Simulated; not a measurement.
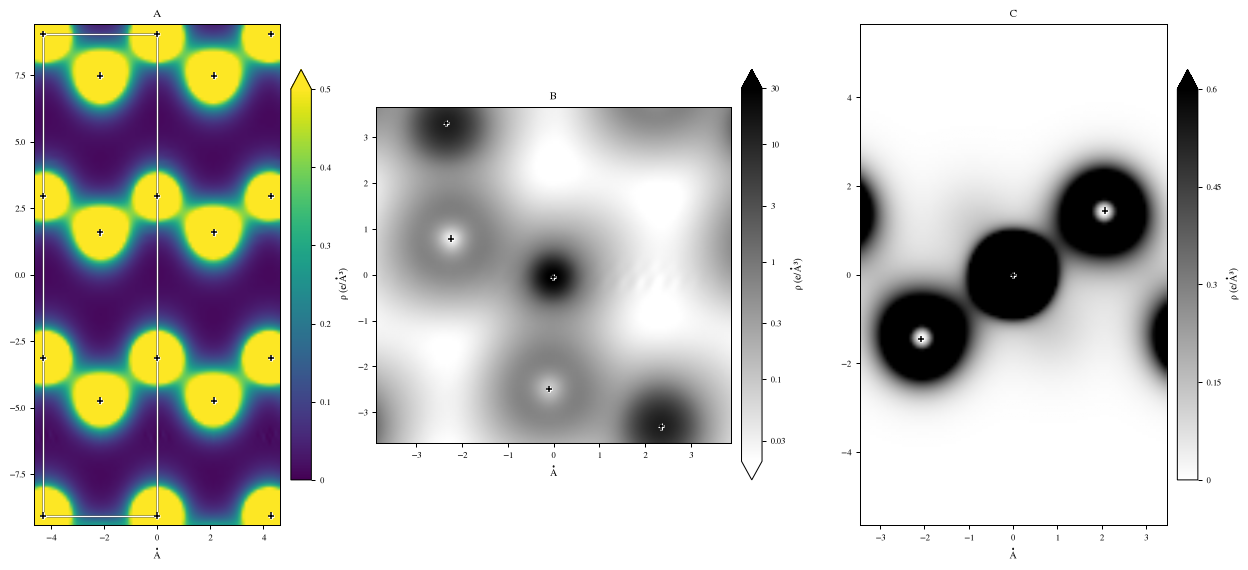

The valence pseudo-density of 3 systems, each on a plane through atoms (crosses mark nuclei in the plane).

The calculation used DFT PBEsol, scalar-relativistic, plane waves, PAW.

System 1: InGaP$_{2}$, the (11̄0) plane of the conventional cell. Space group P1; a cell that goes back to a database of computed crystals (as listed there, or changed since), not necessarily the ambient phase; computed pressure about −3 GPa in this cell.

```cif
data_structure
_symmetry_space_group_name_H-M 'P 1'
_symmetry_Int_Tables_number 1
_cell_length_a 4.0547
_cell_length_b 4.0547
_cell_length_c 7.0353
_cell_angle_alpha 73.251
_cell_angle_beta 73.251
_cell_angle_gamma 60.000
_cell_volume 94.46
loop_
_atom_site_label
_atom_site_type_symbol
_atom_site_fract_x
_atom_site_fract_y
_atom_site_fract_z
_atom_site_occupancy
In1 In 0.52330 0.48337 0.49926 1
Ga1 Ga 0.96721 0.02438 0.99934 1
P1 P 0.13839 0.10580 0.64127 1
P2 P 0.60000 0.65189 0.11013 1
```

System 2: HfS$_{2}$ (slab), the (110) plane of the calculation cell, a cut from vacuum to vacuum. 

System 3: In$_{2}$GaAs$_{3}$, the (010) plane of the conventional cell. Space group I-4m2; a cell that goes back to a database of computed crystals (as listed there, or changed since), not necessarily the ambient phase; computed pressure about −3 GPa in this cell.

```cif
data_structure
_symmetry_space_group_name_H-M 'P 1'
_symmetry_Int_Tables_number 1
_cell_length_a 4.2804
_cell_length_b 4.2804
_cell_length_c 18.1201
_cell_angle_alpha 90.000
_cell_angle_beta 90.000
_cell_angle_gamma 90.000
_cell_volume 331.99
loop_
_atom_site_label
_atom_site_type_symbol
_atom_site_fract_x
_atom_site_fract_y
_atom_site_fract_z
_atom_site_occupancy
In1 In 0.00000 0.00000 0.33676 1
In2 In 0.50000 0.50000 0.83676 1
In3 In 0.50000 0.50000 0.16324 1
In4 In 0.00000 0.00000 0.66324 1
Ga1 Ga 0.00000 0.00000 0.00000 1
Ga2 Ga 0.50000 0.50000 0.50000 1
As1 As 0.50000 0.00000 0.25000 1
As2 As 0.00000 0.50000 0.75000 1
As3 As 0.00000 0.50000 0.07547 1
As4 As 0.50000 0.00000 0.57547 1
As5 As 0.00000 0.50000 0.42453 1
As6 As 0.50000 0.00000 0.92452 1
```

Question: Match each panel to its system.

Answer: Panel A is system 3, In$_{2}$GaAs$_{3}$: the plane holds In, Ga and As. Ga–As (2.54 Å): ρ at the midpoint is about 0.43 e/Å³. Panel B is system 1, InGaP$_{2}$: the plane holds In, Ga and P. Ga–P (2.38 Å): the density is about 0.52 e/Å³ at the midpoint. Panel C is system 2, HfS$_{2}$: the plane holds Hf and S. Hf–S (2.53 Å): the density is about 0.47 e/Å³ at the midpoint.

Wall time of the runs: PBEsol cell relaxation (3 atoms), 9.9 s on 4 threads; PBEsol single point (2 runs, 4 to 6 atoms), 3.6 to 4 min each on 1 to 2 threads. They ran on various Arm Neoverse and Intel Xeon processors. Launch command of the longest: `dft run input.yaml --threads 2 --pin off --max-ram 5120MiB --backend cpu --events-out ev --progress --plain --runs-dir out`. Each time covers all that its run computed. The hosts were shared, so the times are rough. The program was a development build.
